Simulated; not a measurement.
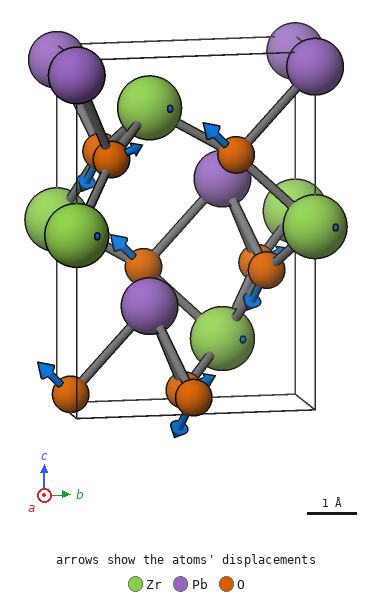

Phonons of crystalline ZrPbO₃, space group R3m (No. 160), at the zone centre. The optical levels lie at 82 (×2), 138, 168, 207 (×2), 253, 269 (×2), 472 (×2), 532 cm⁻¹. One mode is drawn. The blue arrows are the displacements of the atoms (eigenvector over the root of the mass), of arbitrary overall length and sign. A ball-and-stick model of the conventional cell (3 times the calculation's cell), seen from a free direction. Lengths and directions refer to the drawn axes.

These are results of DFT PBE, scalar-relativistic, plane waves, PAW, not measurements. Set-up: plane-wave cutoff 420 eV; k-point mesh 6 × 6 × 6; occupations fixed; no spin polarisation.

Frequencies are those without the non-analytic (LO–TO) term.

> To which level does it belong?

The level at 472 cm⁻¹. This is the E mode (doubly degenerate; one member of the set is drawn), optical level 7 of 8, counted from below, infrared- and Raman-active by symmetry. The Pb atoms stay at rest; of the bonds it mainly stretches O–Zr, some lengthening while others shorten; the kinetic energy is shared as O 97 %, Zr 3 %. Its infrared intensity is 42 (D/Å)²/amu for the set.

The PBE phonon run behind this took 15 min (wall time) on one thread of Arm Neoverse V2, with a peak memory of 1.3 GiB. Launch command: `dft run input.yaml --threads 1 --pin off --max-ram 2560MiB --backend cpu --events-out ev --progress --plain --runs-dir out`. The host was shared, so the time is rough. The program was a development build.
